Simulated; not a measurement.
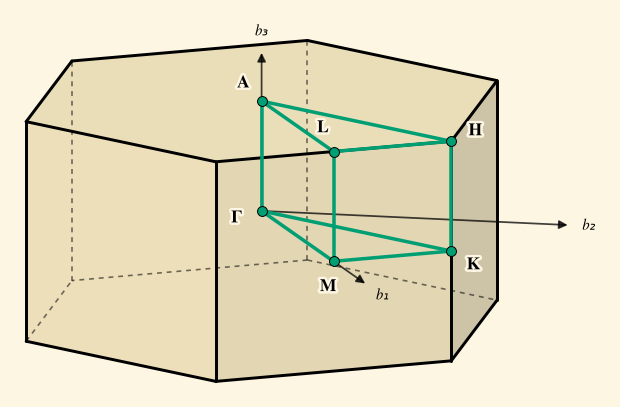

For Si, coordinates from a relaxation with the program, DFT PBE, scalar-relativistic, plane waves, PAW: the figure shows the first Brillouin zone with its special points and a band path. Symmetry computed with spglib at a tolerance of 0.002 Å; standard conventional cell.

Labels and path follow the convention of Hinuma et al. (2017), as computed by seekpath; the arrows show the directions of the reciprocal primitive vectors b₁, b₂, b₃.

### Name the Bravais lattice of the crystal.

A primitive hexagonal lattice (hP; extended symbol hP2). The zone is a hexagonal prism in its combinatorial type: 8 faces (6 with 4 edges, 2 with 6 edges), 18 edges, 12 vertices.

### In which order does the conventional band path visit the special points?

Γ–M–K–Γ–A–L–H–A | L–M | H–K

Cost: a run of the PBE cell relaxation behind this (4 atoms in its input) took 12 s (wall time) on one thread of Intel Xeon 6975P-C (Granite Rapids), with a peak memory of 0.4 GiB. The host was shared, so the time is rough. The program was a development build.
